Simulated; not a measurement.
# Hf$_{8}$TaS$_{18}$ (cell with a defect): what the fields show

The calculation's input:

```
crystal:
  lattice:
    - [0.0, 6.2455376441, -5.7703877075]
    - [5.4087942601, -3.1227688221, -5.7703877075]
    - [-5.4087942601, -3.1227688221, -5.7703877075]
  atoms:
    - { symbol: Ta, position: [0.3293608228, -0.0053686487, 0.6627082757], spin: 0.143 }
    - { symbol: Hf, position: [0.6666666667, 0.6666666667, 0.6666666667] }
    - { symbol: Hf, position: [0.3333333333, 0.3333333333, 0.3333333333] }
    - { symbol: Hf, position: [0.0, 0.3333333333, 0.6666666667] }
    - { symbol: Hf, position: [0.6666666667, 0.0, 0.3333333333] }
    - { symbol: Hf, position: [0.3333333333, 0.6666666667, 1.0] }
    - { symbol: Hf, position: [0.0, 0.6666666667, 0.3333333333] }
    - { symbol: Hf, position: [0.6666666667, 0.3333333333, 1.0] }
    - { symbol: Hf, position: [0.0, 0.0, 1.0] }
    - { symbol: S, position: [0.8619091162, 0.1952424496, 0.1952424496] }
    - { symbol: S, position: [0.1952424496, 0.8619091162, 0.1952424496] }
    - { symbol: S, position: [0.8619091162, 0.5285757829, 0.8619091162] }
    - { symbol: S, position: [0.5285757829, 0.5285757829, 0.1952424496] }
    - { symbol: S, position: [0.2015769703, 0.2004499187, 0.8661080577], spin: 0.143 }
    - { symbol: S, position: [0.8619091162, 0.8619091162, 0.5285757829] }
    - { symbol: S, position: [0.5302976821, 0.8658255742, 0.8642553918], spin: 0.143 }
    - { symbol: S, position: [0.1952424496, 0.5285757829, 0.5285757829] }
    - { symbol: S, position: [0.5237177183, 0.1957065616, 0.5304060159], spin: 0.143 }
    - { symbol: S, position: [0.1389342073, 0.1349047617, 0.4768123689], spin: 0.143 }
    - { symbol: S, position: [0.481924671, 0.8033712319, 0.4701736535], spin: 0.143 }
    - { symbol: S, position: [0.1380908838, 0.4714242171, 0.1380908838] }
    - { symbol: S, position: [0.8047575504, 0.4714242171, 0.4714242171] }
    - { symbol: S, position: [0.4714242171, 0.1380908838, 0.1380908838] }
    - { symbol: S, position: [0.1401125801, 0.8060409209, 0.8129584939], spin: 0.143 }
    - { symbol: S, position: [0.8047575504, 0.8047575504, 0.1380908838] }
    - { symbol: S, position: [0.4714242171, 0.4714242171, 0.8047575504] }
    - { symbol: S, position: [0.8047575504, 0.1380908838, 0.8047575504] }
  host:
    lattice:
      - [3.6058628401, 0.0, 0.0]
      - [-1.80293142, 3.1227688221, 0.0]
      - [0.0, 0.0, 5.7703877075]
    atoms:
      - { symbol: Hf, position: [0.0, 0.0, 0.0] }
      - { symbol: S, position: [0.6666666667, 0.3333333333, 0.7476059846] }
      - { symbol: S, position: [0.3333333333, 0.6666666667, 0.2523940154] }
basis:
  ecutwfc: 420
  xc_grid: 2
kpoints:
  mp_grid: { grid: [2, 2, 2], shift: [0.5, 0.5, 0.5] }
hamiltonian:
  xc: pbe
  dispersion: d3bj
scf:
  occupations: { method: gaussian, width: 0.01 }
output:
  forces: true
  stress: false
  eigenvalues: true
  populations: true
  charged_corrections:
    defect_position: [0.33333333, 0.0, 0.66666667]
    epsilon: [[42.1465, 0.0, 0.0], [0.0, 42.1465, 0.0], [0.0, 0.0, 6.4737]]
  write_density: true
  write_potential: true
  elf: true
  volumetric_format: npy
magnetization:
  spin_polarized: true
relax:
  adjacent_minimum: "off"
  f_tol: 0.025
  max_steps: 45
```

Command:

```sh
dft run input.yaml --threads 4 --pin off --max-ram 10240MiB --backend cpu --events-out ev --progress --plain --runs-dir out
```

The fields are those of the run's last geometry, not of the input's.

Spin-polarised.

Theory: DFT PBE+D3(BJ), scalar-relativistic, plane waves, PAW.

Core electrons are frozen (PAW), and the valence fields are smoothed inside the atomic spheres.

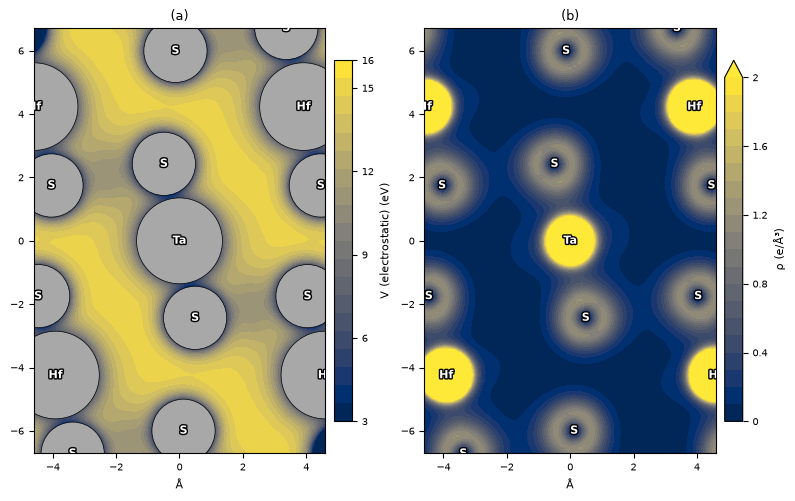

Figure 1. (a) electrostatic potential (local pseudopotential plus Hartree) felt by an electron; (b) valence charge density (pseudo) on the (101̄) plane of the calculation cell. Grey discs cover the atomic cores in the potential map.

> Interpret the plot.

The plane passes through Ta, Hf and S nuclei.
Ta–S (2.48 Å): ρ is about 0.53 e/Å³ halfway.
Hf–S (2.55 Å): ρ at the midpoint is about 0.46 e/Å³.
Between the atoms the lowest density in this plane is 0.01 e/Å³.
Outside the cores the potential energy rises away from the atoms and is highest about 2.5 Å from the nearest atoms; its zero is arbitrary.

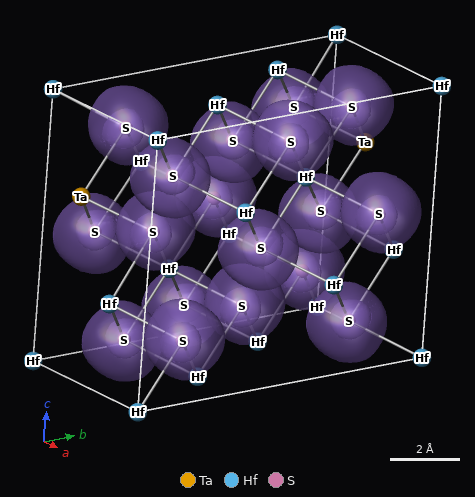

Figure 2. Isosurface of the electron localisation function at 0.75 (purple), seen slightly off an axis. Core shells and regions of very low density are left out. Sticks mark near contacts.

> Describe the localisation domains.

The ELF exceeds this value in 18 regions wrapped around S (the valence shell of each), counted in one cell of 27 atoms. Regions shared between cells count once. Profiles from the grid: Ta–S (2.48 Å): the ELF peaks at about 0.85 in the valence shell of S, 0.8 Å from its nucleus, and is about 0.45 at the midpoint. Hf–S (2.54 Å): the ELF peaks at about 0.85 in the valence shell of S, 0.8 Å from its nucleus, and is about 0.40 at the midpoint.

Time and hardware: the PBE+D3(BJ) relaxation behind this (27 atoms in its input) needed 4.6 min of wall time on 4 threads of AMD EPYC 7R43 (Zen 3), with a peak memory of 2.7 GiB. The machine was shared, so the time is rough. The program was a development build.
